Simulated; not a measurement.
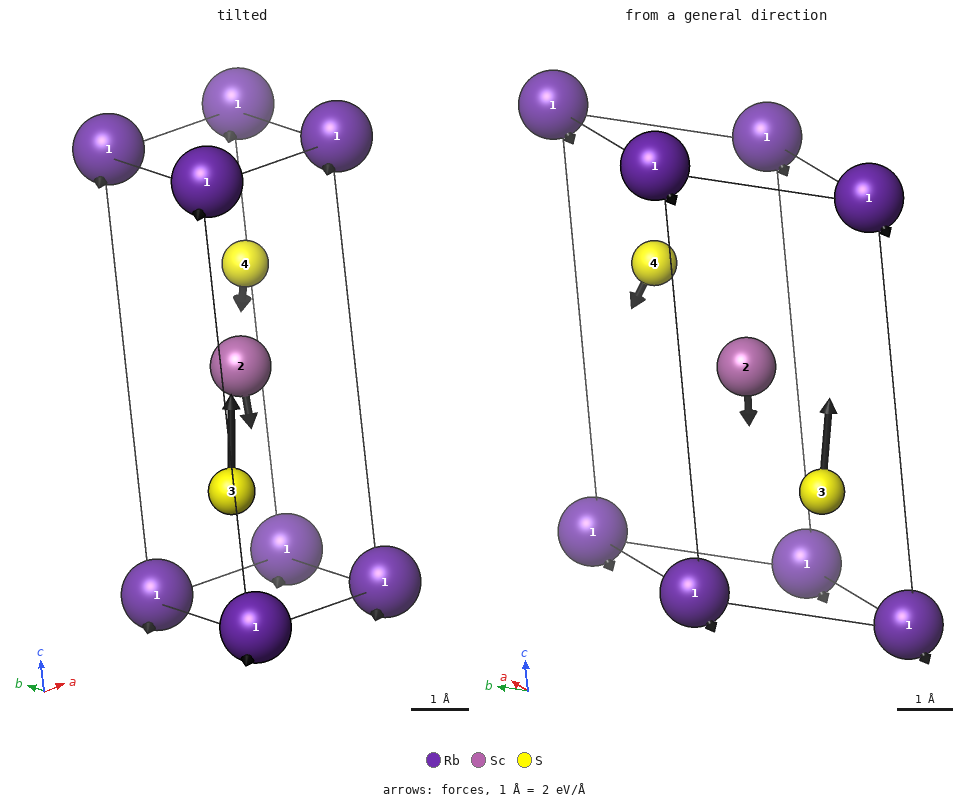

A spheres-only rendering, viewed slightly off an axis and from a general direction. The wireframe shows the cell (the run's own, in a reduced setting). The arrows are the computed forces on the atoms.

System: RbScS2. Setup: DFT PBEsol, scalar-relativistic, plane waves, PAW; plane waves to 420 eV, k-points about 0.21 Å⁻¹ apart, Gaussian smearing of 0.02 eV, no spin polarisation.

Q: Is the structure at rest?

A: No. The atoms still feel forces of up to about 2.7 eV/Å, far above a usual threshold of 0.01 to 0.03 eV/Å.

Q: Which atom is furthest from force balance?

A: S3, about 2.7 eV/Å.

It derives from a measured structure from the Crystallography Open Database. The cell was then strained or its atoms displaced on purpose. A calculation with the program used it as input.

Time and hardware: the PBEsol single point behind this (4 atoms in its input) took 32 s on one thread (processor not recorded). The program was a development build.
